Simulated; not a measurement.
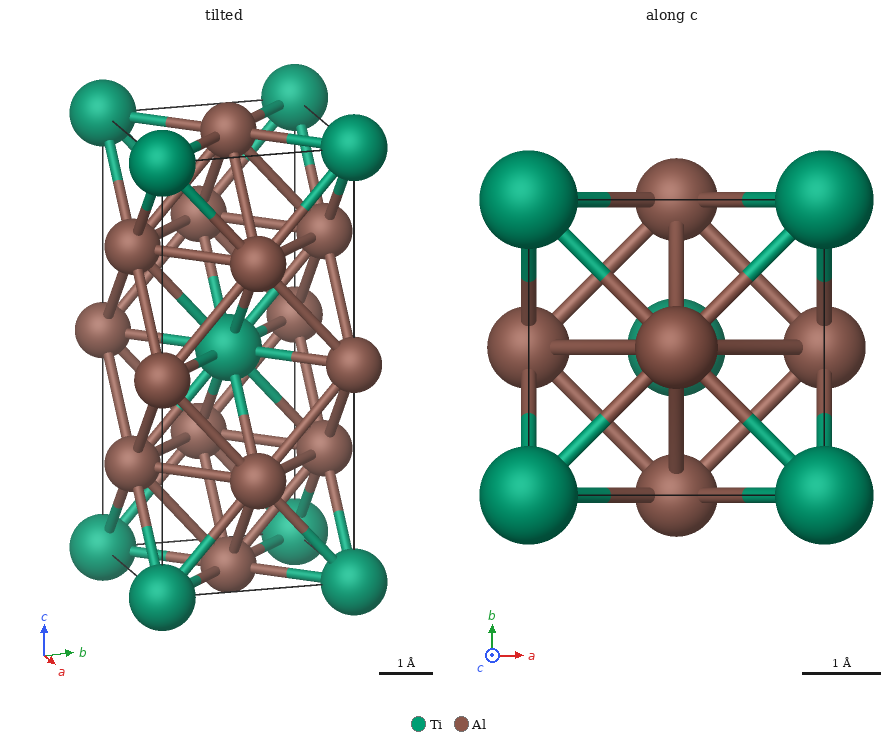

Shown here is a ball-and-stick view of the crystal, taken slightly off an axis and along the c axis. Lines trace the edges of the conventional unit cell. Cell: a = 3.82 Å, b = 3.82 Å, c = 8.55 Å, α = 90.00°, β = 90.00°, γ = 90.00°.

The cell started as a structure listed in the Materials Project. Earlier steps of the study, as a rule a relaxation of our own, may have changed the cell and positions, so they can lie some per cent off the listed ones. It was run through an electronic-structure code as a DFT input.

Question: Explain the picture.

Answer: Chemical formula TiAl3. The structure has I4/mmm (No. 139) symmetry and a body-centred tetragonal lattice. Counting shared atoms by their share gives 2 Ti, 6 Al, or 8 atoms. Each Ti has twelve Al in a distorted cuboctahedral arrangement at about 2.7 to 2.9 Å. Each Al has eight Al and four Ti in a distorted cuboctahedral arrangement (about 2.7 to 2.9 Å to Al, 2.7 to 2.9 Å to Ti). The bonds build a three-dimensional framework.

Calculation details: DFT PBEsol, scalar-relativistic, plane waves, PAW; an energy cutoff of 420 eV, k-points about 0.15 Å⁻¹ apart, Gaussian smearing of 0.1 eV, no spin polarisation.

Question: Predict the gap.

Answer: No gap: in this calculation bands cross the Fermi level.

Question: What are the atomic charges by Bader's partition?

Answer: Ti +0.73 e; Al -0.26 to -0.22 e.

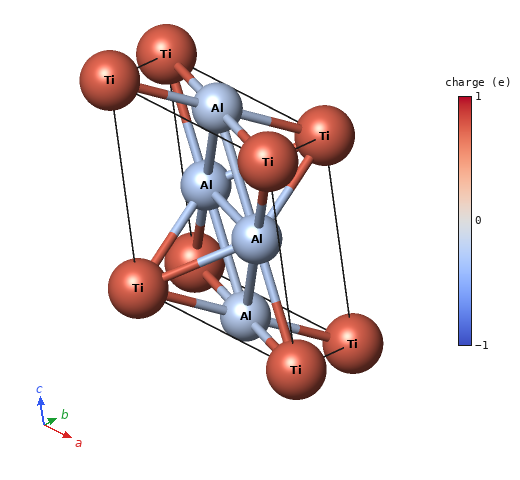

The atoms coloured by those charges. The run's cell of 4 atoms is drawn in a reduced setting, so axes and origin can differ from the first picture.

Question: Has the structure come to rest?

Answer: Yes. All forces vanish to within 0.01 eV/Å. The pressure is 0.0 GPa, close to zero.

Cost: a run of the PBEsol single point behind this (4 atoms in its input) needed 1.9 min of wall time on one thread of AMD EPYC 7R43 (Zen 3), with a peak memory of 1.1 GiB. Launch command: `dft run input.yaml --threads 1 --pin off --max-ram 2560MiB --backend cpu --events-out ev --progress --plain --runs-dir out`. The host was shared, so the time is rough. The program was a development build.
